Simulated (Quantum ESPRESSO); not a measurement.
# Single-point calculation, with input and output: Ru (part 2 of 2)

Ru (Fm-3m, 1 atom in the cell); Kohn-Sham DFT of a periodic cell, PBE, SSSP 1.3 efficiency PBE, no spin polarisation (Quantum ESPRESSO 7.5); cutoff 816.34 eV, 12×12×12 k-mesh, fermi-dirac of 0.05 eV. The structure derives from an entry of the Crystallography Open Database. The volume is scaled by 1.02.

**The program's output, continued**
```
          k = 0.2357 0.0000 0.0000 (   769 PWs)   bands (ev):

   -50.5877 -20.3107 -20.1713 -20.1713  16.1064  19.0016  20.7422  20.7422
    21.2474  22.5815  39.9256  41.0842  42.9859  42.9859

          k = 0.2946 0.0589-0.0589 (   762 PWs)   bands (ev):

   -50.5607 -20.4552 -20.2092 -20.2037  16.7972  18.6637  20.5651  21.0580
    21.6885  22.8352  39.6047  40.7899  42.5519  43.1606

          k = 0.3536 0.1179-0.1179 (   761 PWs)   bands (ev):

   -50.5281 -20.6371 -20.2452 -20.2421  17.3511  18.7298  20.0789  21.0660
    22.9740  23.3394  37.2383  40.2937  42.0333  43.6670

          k = 0.4125 0.1768-0.1768 (   765 PWs)   bands (ev):

   -50.4985 -20.7962 -20.2963 -20.2613  17.3895  19.1894  20.0046  20.8624
    23.8512  24.7108  34.4863  39.1870  41.5481  43.3014

          k =-0.2357-0.4714 0.4714 (   763 PWs)   bands (ev):

   -50.4799 -20.8907 -20.3439 -20.2617  17.3511  19.1439  20.6502  20.6528
    23.9806  26.5524  32.0853  38.4693  41.6635  42.0147

          k =-0.1768-0.4125 0.4125 (   757 PWs)   bands (ev):

   -50.4775 -20.8986 -20.3734 -20.2433  17.4232  19.1656  20.5528  20.8914
    23.5678  27.1210  31.7447  38.2254  41.0108  42.7662

          k =-0.1179-0.3536 0.3536 (   767 PWs)   bands (ev):

   -50.4919 -20.8214 -20.3734 -20.2109  17.6004  19.3909  20.3070  20.6126
    22.7633  26.0231  33.8570  38.4334  40.9278  44.7737

          k =-0.0589-0.2946 0.2946 (   755 PWs)   bands (ev):

   -50.5192 -20.6848 -20.3376 -20.1730  17.7082  19.2430  19.8610  20.8355
    21.8501  24.7235  36.4048  39.0584  41.9083  45.1912

          k = 0.0000-0.2357 0.2357 (   767 PWs)   bands (ev):

   -50.5519 -20.5331 -20.2661 -20.1397  17.1392  18.9986  20.2285  20.9892
    21.2620  23.5188  38.1553  39.9101  43.4836  43.9980

          k = 0.3536 0.0000 0.0000 (   769 PWs)   bands (ev):

   -50.5402 -20.5237 -20.2527 -20.2527  17.0930  18.1974  21.0253  21.6775
    21.6775  22.9857  40.4787  41.1557  41.1557  42.0006

          k = 0.4125 0.0589-0.0589 (   757 PWs)   bands (ev):

   -50.5131 -20.6493 -20.2996 -20.2903  17.3406  17.9301  20.8783  21.9608
    22.9410  23.3840  38.4849  40.1008  40.3225  43.2294

          k = 0.4714 0.1179-0.1179 (   762 PWs)   bands (ev):

   -50.4868 -20.7647 -20.3660 -20.3122  17.3997  18.0924  20.5889  21.8271
    23.9095  24.9641  35.5647  39.1451  39.5426  43.4330

          k =-0.1768-0.5303 0.5303 (   758 PWs)   bands (ev):

   -50.4682 -20.8285 -20.4454 -20.3127  17.4644  18.4513  20.4086  21.5800
    24.0501  27.3402  32.7495  38.0130  39.7932  42.6197

          k =-0.1179-0.4714 0.4714 (   759 PWs)   bands (ev):

   -50.4625 -20.8266 -20.5139 -20.2916  17.7162  18.7309  20.2455  21.3705
    23.6329  29.0145  31.3783  37.0223  41.0226  41.7261

          k =-0.0589-0.4125 0.4125 (   761 PWs)   bands (ev):

   -50.4713 -20.7781 -20.5342 -20.2545  18.1294  18.9768  19.7797  21.2539
    22.8514  27.8092  33.5780  36.4016  41.2342  43.0384

          k = 0.0000-0.3536 0.3536 (   762 PWs)   bands (ev):

   -50.4920 -20.7301 -20.4660 -20.2111  18.4275  19.0291  19.4029  21.1740
    22.0836  26.2723  35.8532  36.9177  41.2269  45.3273

          k = 0.4714 0.0000 0.0000 (   769 PWs)   bands (ev):

   -50.4925 -20.7287 -20.3334 -20.3334  17.0752  17.4900  22.3945  22.8275
    22.8275  23.4157  38.5642  38.5642  39.2684  43.9973

          k = 0.5303 0.0589-0.0589 (   761 PWs)   bands (ev):

   -50.4718 -20.8088 -20.3846 -20.3600  16.9704  17.3464  22.1797  22.9218
    23.9024  24.8107  36.4699  37.6887  38.0515  44.5369

          k =-0.1179-0.5893 0.5893 (   755 PWs)   bands (ev):

   -50.4565 -20.8383 -20.4706 -20.3632  17.0418  17.5872  21.5945  22.6642
    24.1340  27.3731  33.8084  36.7535  37.7919  44.1165

          k =-0.0589-0.5303 0.5303 (   752 PWs)   bands (ev):

   -50.4508 -20.7966 -20.5808 -20.3423  17.3100  18.1203  20.8672  22.3291
    23.7959  30.0818  31.5118  35.5307  38.9621  43.2785

          k =-0.0000-0.4714 0.4714 (   740 PWs)   bands (ev):

   -50.4562 -20.6924 -20.6867 -20.3026  17.7688  18.7386  20.0458  21.8841
    23.2209  29.4981  32.8307  34.7790  40.8904  42.2719

          k = 0.5893 0.0000 0.0000 (   753 PWs)   bands (ev):

   -50.4575 -20.8741 -20.3920 -20.3920  16.6143  17.0191  23.7494  23.9058
    23.9058  24.6126  36.4246  36.4246  36.7343  44.9730

          k =-0.0589-0.6482 0.6482 (   759 PWs)   bands (ev):

   -50.4478 -20.8979 -20.4340 -20.4000  16.5936  17.0307  23.2301  23.5753
    24.2524  26.6776  34.8846  35.7885  36.1991  45.2168

          k = 0.0000-0.5893 0.5893 (   754 PWs)   bands (ev):

   -50.4454 -20.8604 -20.5130 -20.3819  16.8588  17.4231  22.0747  23.1349
    24.0725  28.8336  33.0509  35.1840  37.1656  44.5542

          k =-0.7071 0.0000 0.0000 (   740 PWs)   bands (ev):

   -50.4447 -20.9264 -20.4134 -20.4134  16.4081  16.8551  23.8759  24.3859
    24.3859  25.8551  35.2551  35.5688  35.5688  45.1627

          k = 0.2357 0.1179-0.0000 (   764 PWs)   bands (ev):

   -50.5781 -20.3917 -20.1968 -20.1417  16.3910  19.0453  20.4634  20.7478
    21.4921  22.7017  39.5912  40.0337  43.0802  44.6471

          k = 0.2946 0.1768-0.0589 (   764 PWs)   bands (ev):

   -50.5455 -20.5664 -20.2546 -20.1677  17.1844  18.9386  20.1277  20.9264
    21.8645  23.4463  37.8532  40.1005  43.0546  44.0670

          k = 0.3536 0.2357-0.1179 (   763 PWs)   bands (ev):

   -50.5128 -20.7452 -20.2969 -20.2019  17.4164  19.6023  19.7309  20.7392
    22.7567  24.5442  35.4187  39.2303  41.8502  44.9107

          k =-0.2946-0.4125 0.5303 (   762 PWs)   bands (ev):

   -50.4887 -20.8760 -20.3211 -20.2319  17.3053  19.3671  20.4321  20.7702
    23.5260  25.8574  32.8756  38.4931  41.2432  43.7278

          k =-0.2357-0.3536 0.4714 (   752 PWs)   bands (ev):

   -50.4798 -20.9237 -20.3285 -20.2441  17.2444  19.2524  20.4083  21.1756
    23.7934  26.7122  31.5419  38.2350  41.2274  42.8275

          k = 0.3536 0.1179 0.0000 (   761 PWs)   bands (ev):

   -50.5337 -20.5744 -20.2816 -20.2246  17.3685  18.3383  20.2794  21.6705
    22.0029  23.4368  38.8013  40.2160  41.8943  42.9284

          k = 0.4125 0.1768-0.0589 (   761 PWs)   bands (ev):

   -50.5042 -20.7065 -20.3482 -20.2555  17.7015  18.4365  19.8970  21.6663
    22.8721  24.6780  36.5851  39.2335  40.4861  44.0188

          k =-0.2357-0.4714 0.5893 (   763 PWs)   bands (ev):

   -50.4801 -20.8098 -20.4032 -20.2831  17.6823  18.7821  19.8639  21.4007
    23.6267  26.4108  33.7619  38.7808  39.5614  43.6630

          k =-0.1768-0.4125 0.5303 (   757 PWs)   bands (ev):

   -50.4681 -20.8554 -20.4453 -20.2887  17.7538  18.7527  20.2333  21.1465
    23.7675  28.2165  31.5668  38.2458  39.5804  42.9244

          k =-0.1179-0.3536 0.4714 (   757 PWs)   bands (ev):

   -50.4713 -20.8346 -20.4621 -20.2690  17.9333  18.8069  20.1013  21.1078
    23.3732  27.8210  32.3934  37.7656  39.9798  43.4539

          k =-0.0589-0.2946 0.4125 (   762 PWs)   bands (ev):

   -50.4889 -20.7614 -20.4362 -20.2332  18.1377  19.1333  19.3142  21.3028
    22.5972  26.2635  34.9782  37.7681  40.5248  45.0791

          k = 0.0000-0.2357 0.3536 (   762 PWs)   bands (ev):

   -50.5161 -20.6647 -20.3600 -20.1951  18.0169  18.6889  19.6410  21.5272
    21.7292  24.7686  37.1068  38.7345  41.5650  44.4240

          k = 0.4714 0.1179 0.0000 (   762 PWs)   bands (ev):

   -50.4892 -20.7397 -20.3656 -20.3176  17.3719  17.6985  20.9500  22.8200
    22.9506  24.6197  37.4452  38.0904  39.3059  44.3421

          k =-0.1768-0.5303 0.6482 (   760 PWs)   bands (ev):

   -50.4684 -20.7996 -20.4412 -20.3429  17.4149  17.8650  20.6577  22.5163
    23.7170  26.5948  34.8595  37.5573  38.0719  44.5926

          k =-0.1179-0.4714 0.5893 (   754 PWs)   bands (ev):

   -50.4563 -20.8038 -20.5305 -20.3443  17.5659  18.2753  20.3156  22.0796
    23.8980  29.0090  32.2459  36.8036  38.1473  43.9912

          k =-0.0589-0.4125 0.5303 (   749 PWs)   bands (ev):

   -50.4562 -20.7572 -20.6056 -20.3190  17.9296  18.6617  19.8444  21.7586
    23.5173  29.7043  32.1085  35.6820  39.2860  43.7139

          k =-0.0000-0.3536 0.4714 (   753 PWs)   bands (ev):

   -50.4681 -20.7435 -20.5706 -20.2772  18.4561  18.9128  19.1595  21.6422
    22.8939  27.9775  34.9103  35.0257  40.1796  44.3720

          k =-0.1179-0.5893 0.7071 (   757 PWs)   bands (ev):

   -50.4566 -20.8530 -20.4266 -20.3893  16.8914  17.2671  22.1025  23.4491
    23.9031  26.4819  35.6898  36.0726  36.8522  45.5036

          k =-0.0589-0.5303 0.6482 (   751 PWs)   bands (ev):

   -50.4477 -20.8407 -20.5055 -20.3933  17.0596  17.5627  21.4870  22.9253
    24.1758  28.7279  33.5726  35.5444  36.5638  45.2441

          k =-0.0000-0.4714 0.5893 (   748 PWs)   bands (ev):

   -50.4476 -20.7707 -20.6088 -20.3655  17.4219  18.1558  20.6059  22.3448
    23.9139  30.9674  31.5421  34.8520  37.8289  44.4943

          k =-0.7071 0.1179 0.0000 (   758 PWs)   bands (ev):

   -50.4446 -20.8930 -20.4488 -20.4161  16.6781  17.1160  22.7261  23.4569
    24.3869  27.6848  34.7053  35.2456  35.6718  45.9150

          k =-0.2357-0.4714 0.7071 (   763 PWs)   bands (ev):

   -50.4802 -20.7545 -20.4529 -20.2886  18.1454  18.2925  19.5435  22.2613
    22.8171  26.4059  35.9255  36.7763  39.4288  45.4865

          k =-0.1768-0.4125 0.6482 (   755 PWs)   bands (ev):

   -50.4627 -20.7771 -20.5310 -20.3239  18.1633  18.5342  19.4584  21.9165
    23.4938  28.3197  33.5027  36.5111  38.4270  45.1198

          k =-0.1179-0.3536 0.5893 (   748 PWs)   bands (ev):

   -50.4562 -20.7824 -20.5603 -20.3392  18.2295  18.4448  19.6494  21.6791
    23.7627  30.0269  31.4419  37.1359  37.5375  44.6295

          k =-0.1179-0.4714 0.7071 (   748 PWs)   bands (ev):

   -50.4540 -20.7939 -20.5203 -20.3810  17.5790  17.9938  20.3103  22.5675
    23.8958  28.5697  34.8421  34.9570  36.9398  46.1732

          k =-0.0589-0.4125 0.6482 (   750 PWs)   bands (ev):

   -50.4475 -20.7441 -20.6079 -20.3950  17.7472  18.4796  19.8149  22.0646
    24.1461  30.8183  32.4159  35.1689  36.3213  46.1694

          k = 0.0000-0.3536 0.5893 (   751 PWs)   bands (ev):

   -50.4507 -20.7078 -20.6465 -20.3699  18.0059  18.9831  19.1442  21.9101
    23.8904  30.2476  33.1498  34.6012  37.3331  46.0633

          k =-0.7071 0.2357 0.0000 (   750 PWs)   bands (ev):

   -50.4444 -20.8012 -20.5448 -20.4216  17.3398  17.8851  20.7671  22.4897
    24.3890  30.1118  34.1047  34.1857  35.5761  46.3961

          k =-0.7071 0.3536 0.0000 (   744 PWs)   bands (ev):

   -50.4443 -20.6740 -20.6740 -20.4243  17.7787  19.1223  19.1223  21.8958
    24.3900  32.3870  32.3870  33.8993  35.5002  47.7631

     the Fermi energy is    22.3406 ev

!    total energy              =    -188.53561800 Ry
     estimated scf accuracy    <          1.8E-11 Ry
     smearing contrib. (-TS)   =      -0.00047428 Ry
     internal energy E=F+TS    =    -188.53514372 Ry

     The total energy is F=E-TS. E is the sum of the following terms:
     one-electron contribution =     -36.11023006 Ry
     hartree contribution      =      28.45150023 Ry
     xc contribution           =     -19.77406376 Ry
     ewald contribution        =    -161.10235012 Ry

     convergence has been achieved in   7 iterations

     Forces acting on atoms (cartesian axes, Ry/au):

     atom    1 type  1   force =     0.00000000    0.00000000    0.00000000

     Total force =     0.000000     Total SCF correction =     0.000000

     Computing stress (Cartesian axis) and pressure

          total   stress  (Ry/bohr**3)                   (kbar)     P=     -100.31
  -0.00068189   0.00000000   0.00000000         -100.31        0.00        0.00
   0.00000000  -0.00068189   0.00000000            0.00     -100.31        0.00
   0.00000000   0.00000000  -0.00068189            0.00        0.00     -100.31

=------------------------------------------------------------------------------=
   JOB DONE.
=------------------------------------------------------------------------------=
```

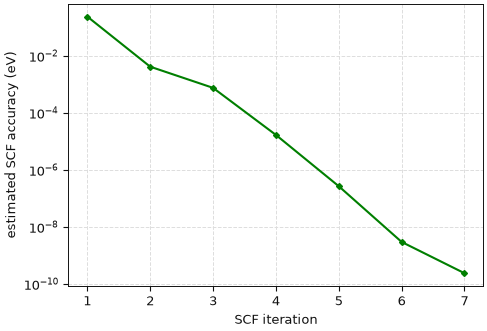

Convergence of the self-consistent field: estimated SCF accuracy against the iteration. The field takes 7 iterations in all.

This output came from the following input.

**The input**
```
&CONTROL
  calculation = 'scf'
  prefix = 'pwscf'
  outdir = './tmp'
  pseudo_dir = './pseudo'
  tprnfor = .true.
  tstress = .true.
  disk_io = 'nowf'
/
&SYSTEM
  ibrav = 0
  nat = 1
  ntyp = 1
  ecutwfc = 60
  nbnd = 14
  occupations = 'smearing'
  smearing = 'fd'
  degauss = 0.00367493
/
&ELECTRONS
  conv_thr = 2d-10
  electron_maxstep = 120
  mixing_beta = 0.5
/
ATOMIC_SPECIES
Ru   101.0700 Ru_ONCV_PBE-1.0.oncvpsp.upf
CELL_PARAMETERS angstrom
   0.0000000000    1.9276824888    1.9276824888
   1.9276824888    0.0000000000    1.9276824888
   1.9276824888    1.9276824888    0.0000000000
ATOMIC_POSITIONS crystal
Ru     0.0000000000    0.0000000000    0.0000000000
K_POINTS automatic
12 12 12 0 0 0
```

Launched with:
```bash
OMP_NUM_THREADS=1 pw.x -in pw.in > pw.out
```

**Summary**

```csv
quantity,value
outcome,converged
space group (tolerance 0.01 Å),Fm-3m (225)
electrons treated,16
free energy,−2565.1578 eV
Fermi energy,22.341 eV
gap on the k-point mesh,none (metallic)
pressure,−10.03 GPa
largest force (length of the vector),under 0.001 eV/Å
hardware,"1 thread of Intel Xeon (Granite Rapids), 192 GiB of memory available, shared host"
wall time,4.6 s
peak memory,0.06 GiB
```

**Notes**

The cell is under a tension of 10.0 GPa at this level, so it is not at its volume of zero pressure.
